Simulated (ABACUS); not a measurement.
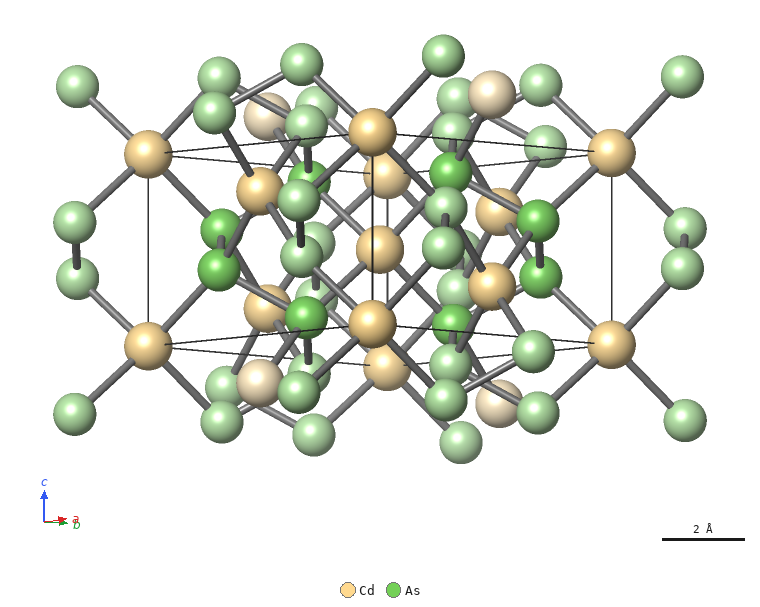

The structure as given in the input (ball-and-stick view of the cell 2 times as large as that of the calculation, set on its symmetry axes, seen at an oblique angle; neighbours outside the cell are drawn fainter). An atom can appear more than once, as a periodic image.

Band-structure run of CdAs$_{2}$ (part 1 of 2)

System: CdAs$_{2}$ (I4₁22, 6 atoms in the cell).
Method: Kohn-Sham DFT of a periodic cell, LDA, GBRV ultrasoft 1.5 LDA, no spin polarisation (ABACUS 3.10.1).

The structure derives from a Materials Project entry. It belongs to a series of runs on one base structure; here: bands on the converged density.

**Input file**
```
INPUT_PARAMETERS
suffix              CdAs2
calculation         nscf
basis_type          pw
pseudo_dir          ./
symmetry            -1
dft_functional      pz
ecutwfc             40.0
pseudo_rcut         10
nspin               1
nbands              33
ks_solver           dav
smearing_method     fd
smearing_sigma      0.00367493
scf_thr             1e-08
scf_nmax            100
mixing_type         broyden
mixing_beta         0.7
ecutrho             320.0
init_chg            file
pw_diag_thr         1e-07
out_band            1
kpar                4
```

**File STRU**
```
ATOMIC_SPECIES
Cd 112.4140 cd_lda_v1.uspp.F.UPF
As 74.9216 as_lda_v1.uspp.F.UPF

LATTICE_CONSTANT
1.8897261246

LATTICE_VECTORS
-4.0190588514 4.0190588514 2.3628173524
4.0190588514 -4.0190588514 2.3628173524
4.0190588514 4.0190588514 -2.3628173524

ATOMIC_POSITIONS
Direct

Cd
0.0
2
0.0000000000 0.0000000000 0.0000000000 1 1 1
0.7500000000 0.2500000000 0.5000000000 1 1 1

As
0.0
4
0.4367069200 0.6250000000 0.3117069200 1 1 1
0.8750000000 0.6867069200 0.3117069200 1 1 1
0.3132930800 0.1250000000 0.6882930800 1 1 1
0.3750000000 0.5632930800 0.6882930800 1 1 1
```

**File KPT**
```
K_POINTS
11
Line
0.00000000 0.00000000 0.00000000 6 // G
0.00000000 0.00000000 0.50000000 6 // X
-0.50000000 0.50000000 0.50000000 6 // M
0.00000000 0.00000000 0.00000000 6 // G
0.33640753 0.33640753 -0.33640753 6 // Z
0.25000000 0.25000000 0.25000000 6 // P
0.00000000 0.50000000 0.00000000 6 // N
-0.33640753 0.66359247 0.33640753 6 // Z1
-0.50000000 0.50000000 0.50000000 1 // M
0.00000000 0.00000000 0.50000000 6 // X
0.25000000 0.25000000 0.25000000 1 // P
```

Run on 4 threads of Intel Xeon (Granite Rapids), 176 GiB of memory available, shared host.

Launch command:
```bash
OMP_NUM_THREADS=1 mpirun -np 4 abacus > log
```

**Log**
```
ABACUS v3.10.1

               Atomic-orbital Based Ab-initio Computation at UStc

 ------------------------------------------------------------------------------------

 READING GENERAL INFORMATION
                           global_out_dir = OUT.CdAs2/
                           global_in_card = INPUT
                               pseudo_dir = ./
                              orbital_dir =
                                    DSIZE = 4
                                    GSIZE = 1

 READING UNITCELL INFORMATION
                                    ntype = 2
                  lattice constant (Bohr) = 1.88973
              lattice constant (Angstrom) = 1

 READING ATOM TYPE 1
                               atom label = Cd
                      L=0, number of zeta = 1
                      L=1, number of zeta = 1
                      L=2, number of zeta = 1
             number of atom for this type = 2

 READING ATOM TYPE 2
                               atom label = As
                      L=0, number of zeta = 1
                      L=1, number of zeta = 1
                      L=2, number of zeta = 1
             number of atom for this type = 4

                        TOTAL ATOM NUMBER = 6
DIRECT COORDINATES
    atom                   x                   y                   z     mag                  vx                  vy                  vz
taud_Cd1            0.0000000000        0.0000000000        0.0000000000  0.0000        0.0000000000        0.0000000000        0.0000000000
taud_Cd2            0.7500000000        0.2500000000        0.5000000000  0.0000        0.0000000000        0.0000000000        0.0000000000
taud_As1            0.4367069200        0.6250000000        0.3117069200  0.0000        0.0000000000        0.0000000000        0.0000000000
taud_As2            0.8750000000        0.6867069200        0.3117069200  0.0000        0.0000000000        0.0000000000        0.0000000000
taud_As3            0.3132930800        0.1250000000        0.6882930800  0.0000        0.0000000000        0.0000000000        0.0000000000
taud_As4            0.3750000000        0.5632930800        0.6882930800  0.0000        0.0000000000        0.0000000000        0.0000000000

                          Volume (Bohr^3) = 1030.23
                             Volume (A^3) = 152.665

 Lattice vectors: (Cartesian coordinate: in unit of a_0)
             -4.01906            +4.01906            +2.36282
             +4.01906            -4.01906            +2.36282
             +4.01906            +4.01906            -2.36282
 Reciprocal vectors: (Cartesian coordinate: in unit of 2 pi/a_0)
                   +0           +0.124407           +0.211612
            +0.124407                  +0           +0.211612
            +0.124407           +0.124407                  +0
 The esolver type has been set to : ksdft_pw

                PAO radial cut off (Bohr) = 10

 Read in pseudopotential file is cd_lda_v1.uspp.F.UPF
                     pseudopotential type = US
          exchange-correlation functional = PZ
                 nonlocal core correction = 1
                        valence electrons = 12
                                     lmax = 2
                           number of zeta = 3
                     number of projectors = 6
                           L of projector = 0
                           L of projector = 0
                           L of projector = 1
                           L of projector = 1
                           L of projector = 2
                           L of projector = 2
                PAO radial cut off (Bohr) = 10

 Read in pseudopotential file is as_lda_v1.uspp.F.UPF
                     pseudopotential type = US
          exchange-correlation functional = PZ
                 nonlocal core correction = 1
                        valence electrons = 5
                                     lmax = 2
                           number of zeta = 2
                     number of projectors = 6
                           L of projector = 0
                           L of projector = 0
                           L of projector = 1
                           L of projector = 1
                           L of projector = 2
                           L of projector = 2
     initial pseudo atomic orbital number = 34

 SETUP THE ELECTRONS NUMBER
            electron number of element Cd = 12
      total electron number of element Cd = 24
            electron number of element As = 5
      total electron number of element As = 20
            AUTOSET number of electrons:  = 44
                           occupied bands = 22
                                   NBANDS = 33
                                   NLOCAL = 54

 SETUP THE PLANE WAVE BASIS
 energy cutoff for charge/potential (unit:Ry) = 160
            fft grid for charge/potential = [ 48, 48, 48 ]
                        fft grid division = [ 1, 1, 1 ]
        big fft grid for charge/potential = [ 72, 72, 72 ]
                                     nbxx = 373248
                                     nrxx = 110592

 SETUP PLANE WAVES FOR CHARGE/POTENTIAL
                    number of plane waves = 35249
                         number of sticks = 1219

 PARALLEL PW FOR CHARGE/POTENTIAL
     PROC   COLUMNS(POT)             PW
        1           1219          35249
 --------------- sum -------------------
        1           1219          35249
                            number of |g| = 2006
                                  max |g| = 14.4725
                                  min |g| = 0

 energy cutoff for dense charge/potential (unit:Ry) = 320
      fft grid for dense charge/potential = [ 72, 72, 72 ]
                                     nrxx = 373248

 SETUP PLANE WAVES FOR dense CHARGE/POTENTIAL
                    number of plane waves = 99613
                         number of sticks = 2449

 PARALLEL PW FOR dense CHARGE/POTENTIAL
     PROC   COLUMNS(POT)             PW
        1           2449          99613
 --------------- sum -------------------
        1           2449          99613
                            number of |g| = 5239
                                  max |g| = 28.9417
                                  min |g| = 0

----------- Double Check Mixing Parameters Begin ------------
mixing_type: broyden
mixing_beta: 0.7
mixing_gg0: 1
mixing_gg0_min: 0.1
mixing_ndim: 8
----------- Double Check Mixing Parameters End ------------

 SETUP K-POINTS
                                    nspin = 1
                                   nkstot = 56
K-POINTS DIRECT COORDINATES
 KPOINTS    DIRECT_X    DIRECT_Y    DIRECT_Z  WEIGHT
       1  0.00000000  0.00000000  0.00000000  1.0000
       2  0.00000000  0.00000000  0.08333333  1.0000
       3  0.00000000  0.00000000  0.16666667  1.0000
       4  0.00000000  0.00000000  0.25000000  1.0000
       5  0.00000000  0.00000000  0.33333333  1.0000
       6  0.00000000  0.00000000  0.41666667  1.0000
       7  0.00000000  0.00000000  0.50000000  1.0000
       8 -0.08333333  0.08333333  0.50000000  1.0000
       9 -0.16666667  0.16666667  0.50000000  1.0000
      10 -0.25000000  0.25000000  0.50000000  1.0000
      11 -0.33333333  0.33333333  0.50000000  1.0000
      12 -0.41666667  0.41666667  0.50000000  1.0000
      13 -0.50000000  0.50000000  0.50000000  1.0000
      14 -0.41666667  0.41666667  0.41666667  1.0000
      15 -0.33333333  0.33333333  0.33333333  1.0000
      16 -0.25000000  0.25000000  0.25000000  1.0000
      17 -0.16666667  0.16666667  0.16666667  1.0000
      18 -0.08333333  0.08333333  0.08333333  1.0000
      19  0.00000000  0.00000000  0.00000000  1.0000
      20  0.05606792  0.05606792 -0.05606792  1.0000
      21  0.11213584  0.11213584 -0.11213584  1.0000
      22  0.16820377  0.16820377 -0.16820377  1.0000
      23  0.22427169  0.22427169 -0.22427169  1.0000
      24  0.28033961  0.28033961 -0.28033961  1.0000
      25  0.33640753  0.33640753 -0.33640753  1.0000
      26  0.32200628  0.32200628 -0.23867294  1.0000
      27  0.30760502  0.30760502 -0.14093835  1.0000
      28  0.29320377  0.29320377 -0.04320377  1.0000
      29  0.27880251  0.27880251  0.05453082  1.0000
      30  0.26440126  0.26440126  0.15226541  1.0000
[... 26 further k points ...]

           k-point number in this process = 14
       minimum distributed K point number = 14

[... K-POINTS CARTESIAN COORDINATES: 14 rows ...]

[... K-POINTS DIRECT COORDINATES: 14 rows ...]

 SETUP PLANE WAVES FOR WAVE FUNCTIONS
     energy cutoff for wavefunc (unit:Ry) = 40
              fft grid for wave functions = [ 48, 48, 48 ]
                    number of plane waves = 5349
                         number of sticks = 347

 PARALLEL PW FOR WAVE FUNCTIONS
     PROC   COLUMNS(POT)             PW
        1            347           5349
 --------------- sum -------------------
        1            347           5349

 SETUP NONLOCAL PSEUDOPOTENTIALS IN PLANE WAVE BASIS
 Cd non-local projectors:
 projector 1 L=0
 projector 2 L=0
 projector 3 L=1
 projector 4 L=1
 projector 5 L=2
 projector 6 L=2
 As non-local projectors:
 projector 1 L=0
 projector 2 L=0
 projector 3 L=1
 projector 4 L=1
 projector 5 L=2
 projector 6 L=2
      TOTAL NUMBER OF NONLOCAL PROJECTORS = 108

 Init Non-Local PseudoPotential table :
 Init Non-Local-Pseudopotential done.

                                     npwx = 4402

 Make real space PAO into reciprocal space.
       max mesh points in Pseudopotential = 767
     dq(describe PAO in reciprocal space) = 0.01
                                    max q = 763

 number of pseudo atomic orbitals for Cd is 3
WARNING: norm of atomic wavefunction # 2 of atomic type Cd is 0.999992, renormalized
WARNING: norm of atomic wavefunction # 3 of atomic type Cd is 0.999281, renormalized

 number of pseudo atomic orbitals for As is 2
WARNING: norm of atomic wavefunction # 2 of atomic type As is 0.999965, renormalized

 -------------------------------------------
 NONSELF-CONSISTENT
 -------------------------------------------
                                 init_chg = file
 try to read charge from file
 Read in the charge density: OUT.CdAs2//CdAs2-CHARGE-DENSITY.restart

 PW ALGORITHM --------------- ION=   1  ELEC=   1--------------------------------

 k(1/56) Iter steps (avg)=15 threshold=1e-07
```
